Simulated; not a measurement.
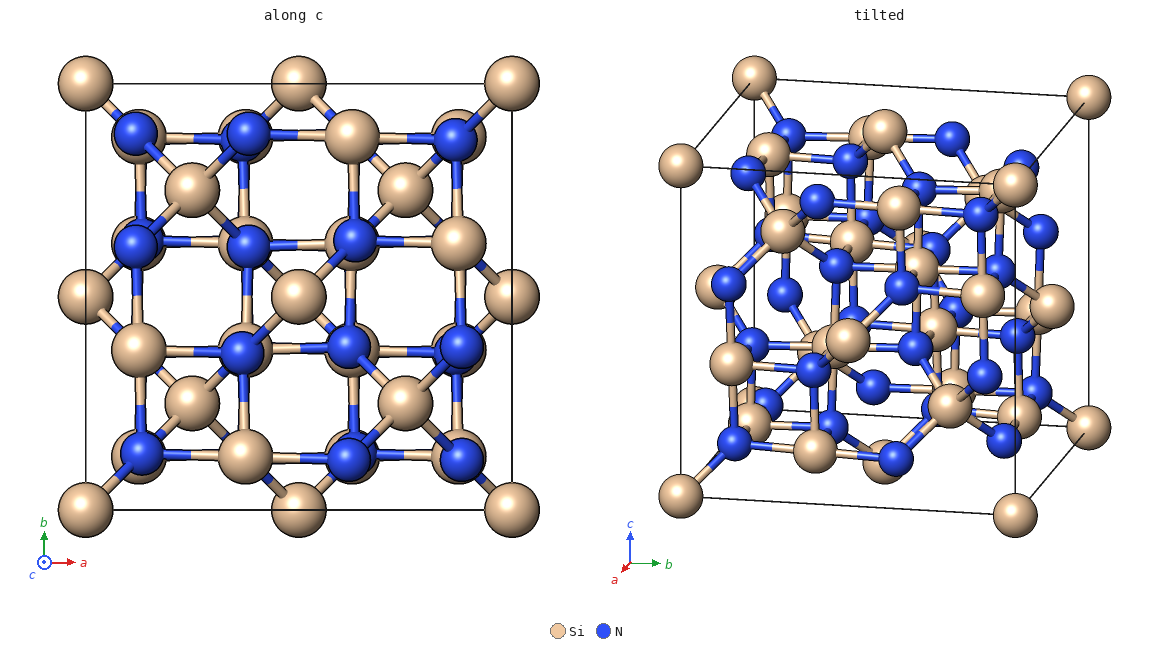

This ball-and-stick model is shown along the c axis and slightly off an axis. The frame is the conventional unit cell; atoms at its boundary are shown with their periodic copies.

Si3N4, space group Fd-3m (No. 227), a = 7.74 Å, b = 7.74 Å, c = 7.74 Å, α = 90.00°, β = 90.00°, γ = 90.00°.

Electronic-structure method: DFT PBEsol, scalar-relativistic, plane waves, PAW. Parameters: E_cut = 420 eV, k-points about 0.23 Å⁻¹ apart, Gaussian smearing of 0.02 eV, no spin polarisation.

> What does the calculation say: metal or gapped?

An insulator at this level, with a gap of 3.29 eV on the k-mesh (the true edges may lie between mesh points, so the gap can be somewhat smaller).

Origin of the cell: a structure listed in the Materials Project. Relaxation method: DFT PBEsol, scalar-relativistic, plane waves, PAW.

A run of the PBEsol cell relaxation behind this (14 atoms in its input) took 23 s of wall time on 4 threads of Arm Neoverse N1, with a peak memory of 0.5 GiB. The host was shared, and the program was a development build.
